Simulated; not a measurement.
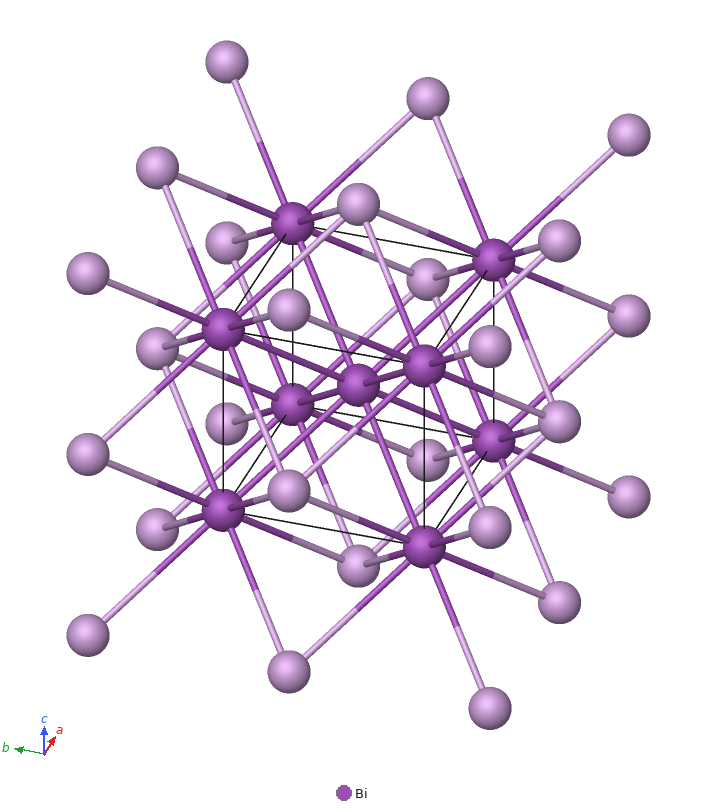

Figure: ball-and-stick view from a general direction. The edges of the conventional unit cell are marked. Periodic images bonded to atoms of the box are shown as well, in fainter colours.

What is the cell content?

2 (bismuth), counting shared atoms by their share.

Lattice type?

Body-centred cubic.

Structure type?

Body-centred cubic (W type).

Give the coordination environment of Bi.

Each Bi has eight Bi in a cubic arrangement.

How far does the bonding extend?

The bonds build a three-dimensional framework.

Its origin is a structure listed in the Materials Project, with elements exchanged, so it need not be a known form of the compound. The final geometry of a relaxation with DFT PBEsol, scalar-relativistic, plane waves, PAW is shown.

Run time: the PBEsol cell relaxation behind this took 21 s (wall time) on one thread (processor not recorded). The program was a development build.
